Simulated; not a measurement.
System: MnPt, space group P4/mmm (No. 123).

Structure:
```
CELL_PARAMETERS angstrom
2.83000 0.00000 0.00000
0.00000 2.83000 0.00000
0.00000 0.00000 3.66000
ATOMIC_POSITIONS crystal
Mn 0.00000 0.00000 0.00000
Pt 0.50000 0.50000 0.50000
```

Computed with an electronic-structure code: plane-wave density functional theory, PAW datasets, Gaussian smearing 0.05 eV: exchange couplings of a collinear magnet by the force theorem, energy is minus the sum of J e_i.e_j over ordered pairs of unit vectors (each pair twice, positive J parallel). Level: PBE, collinear spin. The state reached is ferromagnetic.

PAW set soft_2; wave cutoff 420 eV; k mesh 10×10×8.

Describe the result: the exchange couplings J of atom 1 (Mn) to its nearest 10 shells of magnetic neighbours. The cases: 2.83 Å; 3.66 Å; 4.00 Å; 4.63 Å; 5.42 Å; 5.66 Å; 6.33 Å; 6.74 Å; 7.31 Å; 7.32 Å.

The nearest shell has J = −34.8 meV, which favours antiparallel moments. The least value, −34.8 meV, is that of 2.83 Å, and the largest, 25.9 meV, that of 3.66 Å. In rising order: 2.83 Å (−34.8), 7.32 Å (−6.6), 5.42 Å (−4.8), 4.00 Å (−2.9), 4.63 Å (−2.7), 6.74 Å (−0.9), 7.31 Å (−0.4), 6.33 Å (0.5), 5.66 Å (1.4), 3.66 Å (25.9), in meV. The number of such neighbours is 4 for 2.83 Å, 2 for 3.66 Å, 4 for 4.00 Å, 8 for 4.63 Å, 8 for 5.42 Å, 4 for 5.66 Å, 8 for 6.33 Å, 8 for 6.74 Å, 16 for 7.31 Å and 2 for 7.32 Å. The partner atom is 1 in every case.

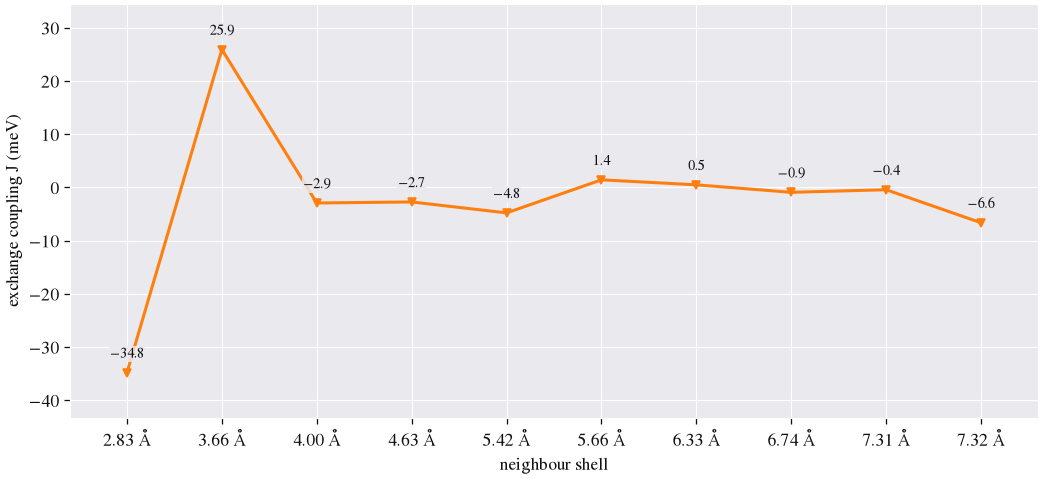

Limits of the calculation: a known weakness of the program can leave such a cell on a higher state; couplings not converged in the mesh; no spin-orbit coupling, which matters for these elements.

Cost: the PBE single point behind this (2 atoms in its input) needed 74 s (wall time) on 4 threads of Arm Neoverse V2, with a peak memory of 0.99 GiB. Command: `dft run input.yaml --threads 4 --pin off --max-ram 9216MiB --backend cpu --events-out ev --progress --plain --runs-dir out`. The host was shared, so the time is rough. The program was a development build.
